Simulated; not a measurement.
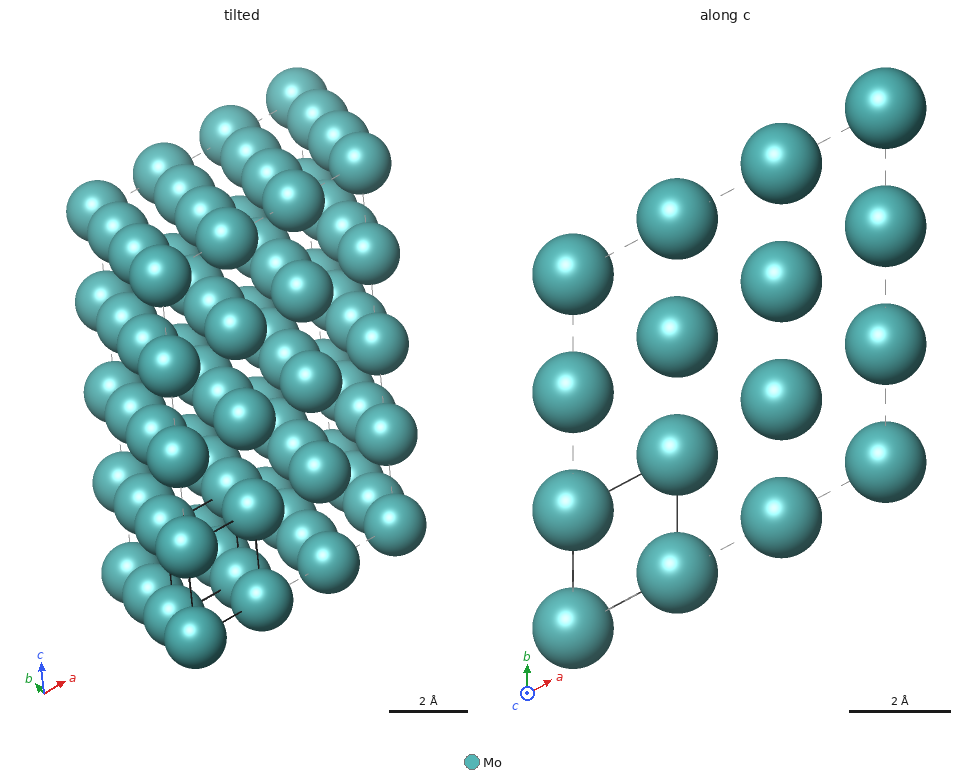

View slightly off an axis and along the c axis, drawn as a spheres-only model. The drawing covers 3×3×4 cells, and the solid lines enclose one simulation cell.

Input used:
```yaml
crystal:
  lattice:
    - [0.0, 1.71275, 2.015]
    - [1.71275, 0.0, 2.015]
    - [1.71275, 1.71275, 0.0]
  atoms:
    - { symbol: Mo, position: [0.0, 0.0, 0.0] }
basis:
  ecutwfc: 420
kpoints:
  mp_grid: { grid: [20, 20, 20] }
hamiltonian:
  xc: pbesol
scf:
  occupations: { method: gaussian, width: 0.15 }
output:
  forces: true
  stress: true
  eigenvalues: true
```

Theory: DFT PBEsol, scalar-relativistic, plane waves, PAW. Numerical settings: plane-wave cutoff 420 eV, k-grid 20×20×20, Gaussian smearing of 0.15 eV, no spin polarisation.

Question: Does it come out as a metal, or with a gap?

Answer: No gap: in this calculation bands cross the Fermi level.

Question: Which way would the volume go on relaxing?

Answer: The computed pressure is 124.8 GPa (compressed: it would expand). The stress isn't hydrostatic: its largest component is 125.5 GPa in size.

Source of the structure: a structure as deposited in the Crystallography Open Database. The cell was then strained or its atoms displaced on purpose. It went into a calculation with the program.

At this level of theory the cell isn't at rest (compressed, at 125 GPa), so its distances can differ from those at equilibrium, the more so the softer the solid.

Run time: the PBEsol single point behind this needed 4 s on one thread (processor not recorded). The program was a development build.
